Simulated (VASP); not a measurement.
## Energy of ScCu along an even scaling of the cell

System: ScCu (Pm-3m, 2 atoms in the cell).
Method: Kohn-Sham DFT of a periodic cell, PBE, VASP PAW PBE potentials, recommended, no spin polarisation (VASP 6.6.1).

The 7 runs differ only in the geometry, by an even scaling of the cell at fixed fractional positions. The structure derives from an entry of the Crystallography Open Database.

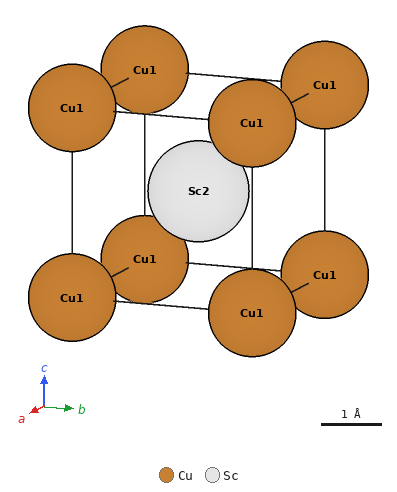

Figure 1. The structure of run 4 (spheres-only view of the cell of the calculation, seen slightly off an axis; atoms are numbered from 1 in the order of the input).

**INCAR of run 4**
```
  ALGO = Normal
  EDIFF = 1E-7
  ENCUT = 520
  GGA = PE
  ISIF = 2
  ISMEAR = -1
  LASPH = T
  LCHARG = F
  LREAL = F
  LWAVE = F
  NBANDS = 18
  NELM = 60
  PREC = Accurate
  SIGMA = 0.05
```

**KPOINTS of run 4**
```
k-points
0
Gamma
  8 8 8
```

**POSCAR of run 4**
```
ScCu
1.0
    3.2560000000      0.0000000000      0.0000000000
    0.0000000000      3.2560000000      0.0000000000
    0.0000000000      0.0000000000      3.2560000000
Cu Sc
1 1
Direct
    0.0000000000      0.0000000000      0.0000000000
    0.5000000000      0.5000000000      0.5000000000
```

Command:
```bash
cat potpaw_PBE.64/Cu/POTCAR potpaw_PBE.64/Sc_sv/POTCAR > POTCAR
mpirun -np 1 vasp_std > vasp.out
```

Run 3 has the same physical settings and fractional positions; its lattice vectors (Å) are:
```
   3.234147    0.000000    0.000000
   0.000000    3.234147    0.000000
   0.000000    0.000000    3.234147
```

**Results, with one run withheld**

```csv
run,volume per atom (Å³),"free energy per atom, from the lowest run given (meV)",pressure (GPa)
1,16.224,23.31,7.00
2,16.569,10.92,4.68
3,16.914,?,?
4,17.259,0.00,0.50
5,17.604,0.59,−1.21
6,17.950,4.66,−2.76
7,18.295,11.90,−4.14
```

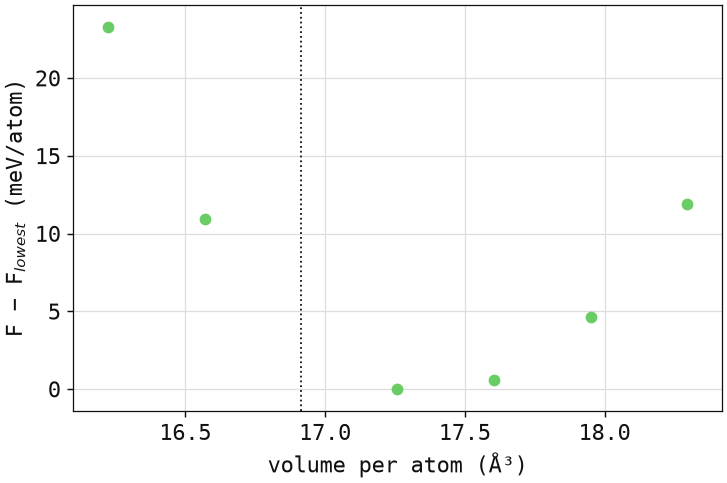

Figure 2. Free energy per atom of the runs given; the dotted line marks run 3.

What should run 3 give?

A cubic polynomial in V^(−2/3) (the Birch–Murnaghan form), fitted to the 6 runs given, misses them by at most 0.01 meV per atom. With x = V^(−2/3) − 0.14955 Å⁻², it reads F = −0.098297 + 472.35 x + 4.8096e+05 x² + 3.801e+05 x³ (meV per atom). At run 3 it gives 3.31 meV per atom, and the run itself gives 3.30. The slope of the fit gives a pressure −dF/dV of 2.50 GPa there, and the run prints 2.59 GPa. The two needn't agree exactly: the fit is approximate, and the printed stress carries an error of its own. The fit has its minimum at 17.377 Å³ per atom, where V d²F/dV² gives 87.5 GPa: the bulk modulus at this level, since symmetry fixes the shape and the positions.

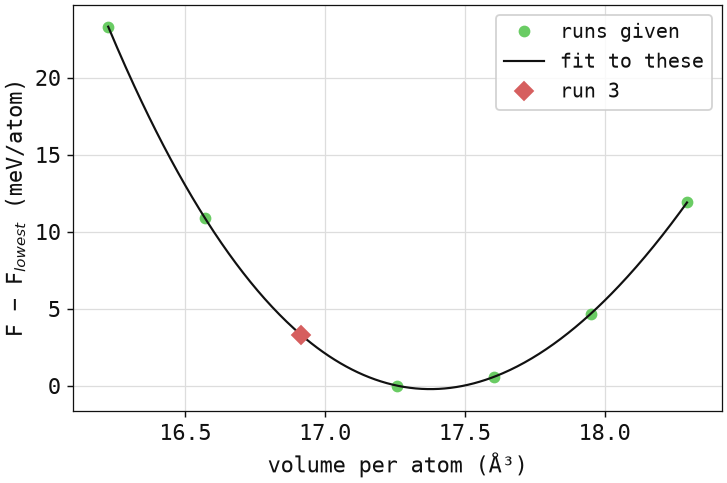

Figure 3. The fit and the withheld run.

**OSZICAR and lines of OUTCAR (run 3)**
```
N       E                     dE             d eps       ncg     rms          rms(c)
DAV:   1     0.208220109941E+03    0.20822E+03   -0.11363E+04  1292   0.168E+03
DAV:   2    -0.380913706162E+01   -0.21203E+03   -0.20724E+03  1260   0.400E+02
DAV:   3    -0.123511608609E+02   -0.85420E+01   -0.83763E+01  1626   0.111E+02
DAV:   4    -0.125159006404E+02   -0.16474E+00   -0.16441E+00  1752   0.152E+01
DAV:   5    -0.125175974991E+02   -0.16969E-02   -0.16968E-02  1732   0.124E+00    0.120E+01
DAV:   6    -0.120757129481E+02    0.44188E+00   -0.20853E+01  1288   0.948E+01    0.738E+00
DAV:   7    -0.105788851511E+02    0.14968E+01   -0.56284E+00  1676   0.460E+01    0.152E+00
DAV:   8    -0.105461259983E+02    0.32759E-01   -0.21437E-01  1834   0.439E+00    0.103E+00
DAV:   9    -0.105388965186E+02    0.72295E-02   -0.11080E-01  1770   0.710E+00    0.593E-01
DAV:  10    -0.105317088242E+02    0.71877E-02   -0.32680E-02  1826   0.373E+00    0.912E-02
DAV:  11    -0.105316124967E+02    0.96327E-04   -0.80913E-04  1858   0.490E-01    0.208E-02
DAV:  12    -0.105316108206E+02    0.16761E-05   -0.47294E-05  1948   0.773E-02    0.136E-02
DAV:  13    -0.105316127197E+02   -0.18991E-05   -0.12990E-05  1824   0.695E-02    0.522E-03
DAV:  14    -0.105316126209E+02    0.98866E-07   -0.69889E-07  1644   0.124E-02
   1 F= -.10531613E+02 E0= -.10523708E+02  d E =-.158098E-01
[... from OUTCAR:]
  free energy    TOTEN  =       -10.53161262 eV
  energy without entropy =      -10.51580286  energy(sigma->0) =      -10.52370774
 E-fermi :   5.7667     XC(G=0): -11.2074     alpha+bet :-12.3715
  free  energy   TOTEN  =       -10.5316126209 eV
  energy  without entropy=      -10.5158028642  energy(sigma->0) =      -10.52370774
```

Wall-clock times with 2 atoms in the input: PBE single point, 12 s; PBE equation of state (6 runs), 11 to 25 s each. They ran on one MPI rank of Intel Xeon Platinum 8488C (Sapphire Rapids). The times give a sense of scale, and aren't a controlled comparison. The hosts were shared with other jobs.
